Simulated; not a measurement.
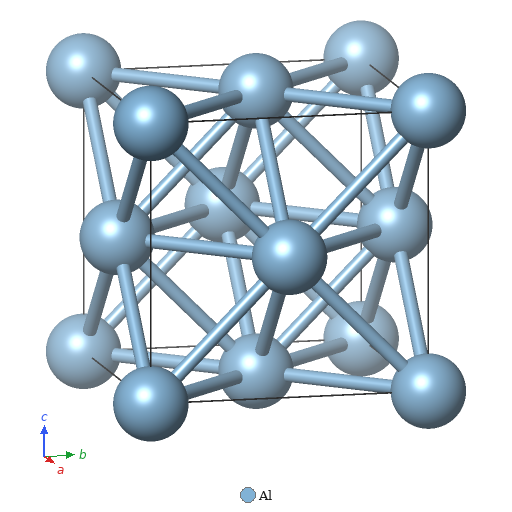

System: Al, space group Fm-3m (No. 225). The picture shows the conventional cell.

Starting cell:
```
Al
1.0
     0.00000    2.02400    2.02400
     2.02400    0.00000    2.02400
     2.02400    2.02400    0.00000
Al
1
Direct
  0.00000 0.00000 0.00000
```

How it was computed, with an electronic-structure code: periodic Kohn-Sham DFT of a crystal at fixed atoms, scaled to the stated factor times the given cell; pressure positive in compression, energy less spherical unpolarised free atoms. Level: LDA.

| setting | value |
| --- | --- |
| method | all-electron LAPW |
| relativity | scalar |
| k mesh | 17×17×17 |
| occupations | Fermi–Dirac |
| smearing width | 0.03 eV |
| basis error target | 0.5 (meV/atom) |
| nucleus | Gaussian |

V(given) is 16.58 Å³/atom.

Predict the energy less free atoms and pressure against V/V(given). The V/V(given) takes the values 0.94, 0.96, 0.98, 0.99, 1.01, 1.02, 1.04, 1.06.

A third-order Birch–Murnaghan fit gives V0 = 15.79 Å³/atom, B0 = 83.2 GPa and B′ = 4.6. The energy less free atoms is −4.1846 eV/atom at V/V(given) 0.94 and −4.1424 eV/atom at 1.06; the lowest computed point is at V/V(given) 0.96 (−4.1850 eV/atom), and no other minimum shows. The pressure falls from 1.129 GPa at V/V(given) 0.94 to −6.988 GPa at 1.06, and changes sign near 0.95.

```
V/V(given)  energy less free atoms (eV/atom)  pressure (GPa)
      0.94                           -4.1846           1.129
      0.96                           -4.1850          -0.649
      0.98                           -4.1820          -2.224
      0.99                           -4.1794          -2.945
      1.01                           -4.1718          -4.272
      1.02                           -4.1671          -4.881
      1.04                           -4.1558          -6.000
      1.06                           -4.1424          -6.988
```

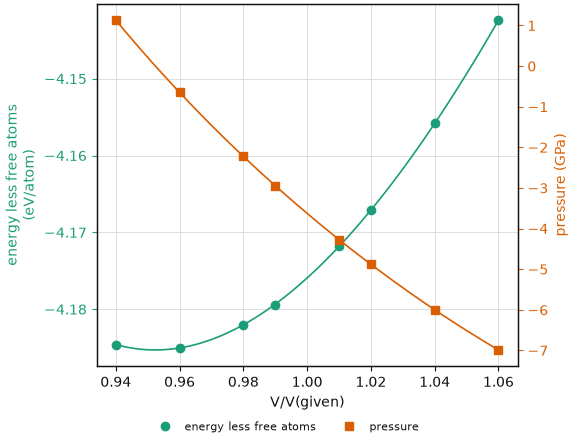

Cost: 8 timed runs behind this needed 2.6 to 3.2 s of wall time each (median 3 s), on one thread of Intel Xeon 6975P-C (Granite Rapids). Launch command: `dft run input.yaml --threads 1 --pin off --max-ram 3072MiB --backend cpu --events-out ev --progress --plain --runs-dir out`. The hosts were shared with other jobs. The program was a development build.
